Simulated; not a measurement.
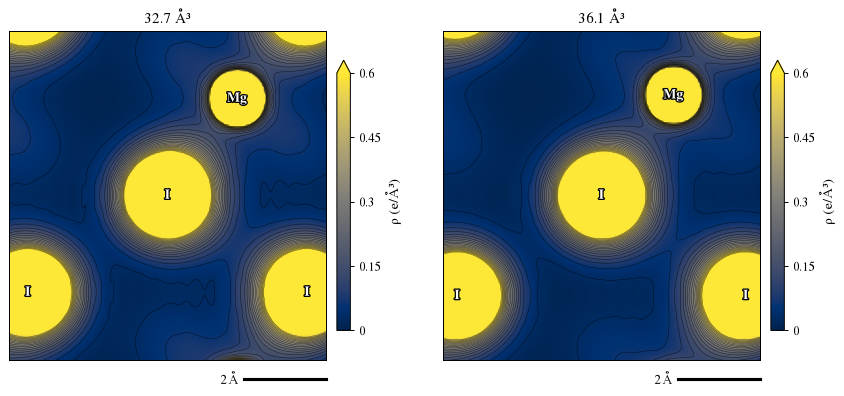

MgI2. The valence pseudo-density of cells scaled evenly to different volumes (given per atom above each panel), on the (110) plane of each (indices in the axes of the cell below), at one length scale and on one colour scale.

All numbers below come from Kohn-Sham DFT of a periodic cell, LDA, built-in PAW.

The largest cell:

```cif
data_structure
_symmetry_space_group_name_H-M 'P 1'
_symmetry_Int_Tables_number 1
_cell_length_a 4.2212
_cell_length_b 4.2212
_cell_length_c 7.0149
_cell_angle_alpha 90.000
_cell_angle_beta 90.000
_cell_angle_gamma 120.000
_cell_volume 108.25
loop_
_atom_site_label
_atom_site_type_symbol
_atom_site_fract_x
_atom_site_fract_y
_atom_site_fract_z
_atom_site_occupancy
I1 I 0.66667 0.33333 0.75000 1
I2 I 0.33333 0.66667 0.25000 1
Mg1 Mg 0.00000 0.00000 0.00000 1
```

| volume (Å³/atom) | Mg–I contact in the plane (Å) | ρ at its midpoint (e/Å³) | pressure (GPa) | gap on the mesh (eV) | 
| --- | --- | --- | --- | --- |
| 32.68 | 2.905 | 0.262 | −0.8 | 3.37 | 
| 33.36 | 2.925 | ? | ? | ? | 
| 36.08 | 3.002 | 0.228 | −3.3 | 3.14 | 

> What values belong in the row with question marks?

Over the known rows ln ρ falls by 1.43 per Å of Mg–I distance (the line through the two), which gives 0.255 e/Å³ at 2.925 Å; the calculation gives 0.254 e/Å³. For the pressure, a straight line in volume between the neighbouring rows gives −1.3 GPa; the calculation gives −1.5. For the gap on the mesh, a straight line in volume between the neighbouring rows gives 3.32 eV; the calculation gives 3.35.

Timing: 3 timed runs behind this (LDA single point; inputs of 3 atoms) took 3.9 to 5.4 s of wall time each, on one thread of Intel Xeon at 2.3 GHz. Launch command: `dft run input.yaml --threads 1 --pin off --max-ram 3584MiB --backend cpu --events-out ev --progress --plain --runs-dir out`. The hosts were shared, so the times are rough. The program was a development build.
